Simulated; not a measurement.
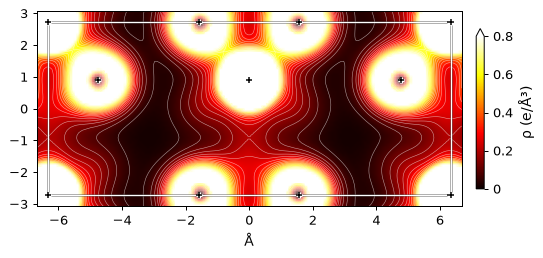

The valence charge density (pseudo) on a plane through atoms (crosses mark nuclei in the plane).

Level of theory: DFT PBEsol, scalar-relativistic, plane waves, PAW.

Candidates:
A. Rh, a = 2.68 Å, b = 2.68 Å, c = 17.45 Å, α = 90.00°, β = 90.00°, γ = 120.00°. Space group P6₃/mmc; a cell that goes back to a database of computed crystals (as listed there, or changed since), not necessarily the ambient phase; computed without spin polarisation.
B. WS$_{2}$, a = 3.15 Å, b = 3.15 Å, c = 12.67 Å, α = 90.00°, β = 90.00°, γ = 120.00°. Space group P6₃/mmc.

Which system is this?

Answer. Candidate B: WS$_{2}$ on the (110) plane of the conventional cell, which holds W and S. W–S (2.40 Å): ρ is about 0.64 e/Å³ halfway.

Cost: of two timed runs behind this, the shorter needed 3.9 s of wall time and the longer 32 s, on 1 to 2 threads of AMD EPYC 9R45 (Zen 5) or Intel Xeon 6975P-C (Granite Rapids). Shared hosts; development build.
